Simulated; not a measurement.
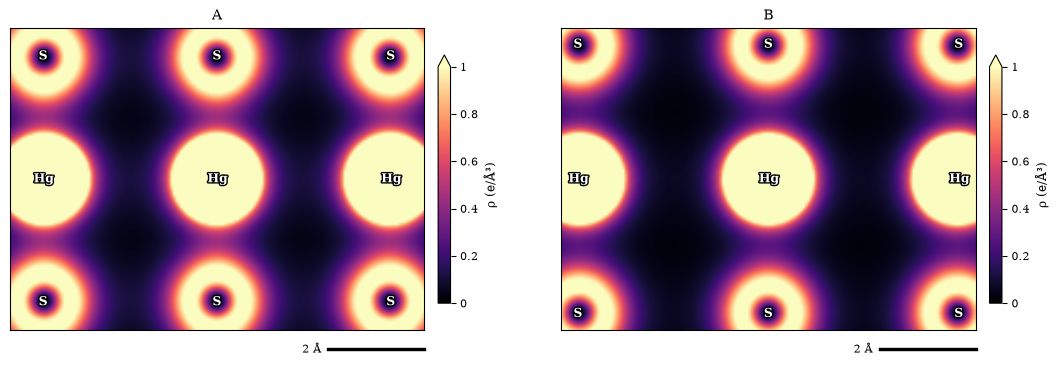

HgS. The valence pseudo-density of two cells that differ in size, on the (011̄) plane of each (indices in the axes of the calculation cell), at one length scale and on one colour scale: B has 22.2 Å³ an atom and A 16.9.

Method: DFT PBE, scalar-relativistic, plane waves, PAW.

The larger cell:

```yaml
crystal:
  lattice:
    - [0.00000, 2.81126, 2.81126]
    - [2.81126, 0.00000, 2.81126]
    - [2.81126, 2.81126, 0.00000]
  atoms:
    - { symbol: Hg, position: [0.00000, 0.00000, 0.00000] }
    - { symbol: S, position: [0.50000, 0.50000, 0.50000] }
```

The smaller cell: a = 3.629 Å, b = 3.629 Å, c = 3.629 Å, α = 60.00°, β = 60.00°, γ = 60.00°.

### What does the compression do to the bonding and the properties?

From the larger cell to the smaller, the shortest Hg–S contact goes from 2.81 to 2.57 Å, and the density at its midpoint from 0.28 to 0.45 e/Å³; the pressure goes from −1.8 to 30 GPa.

Wall time of the runs with 2 atoms in the input: PBE single point, 2.4 s; PBE cell relaxation, 8.1 s. They ran on one thread of Intel Xeon 6975P-C (Granite Rapids). Each time covers all that its run computed. The hosts were shared with other jobs. The program was a development build.
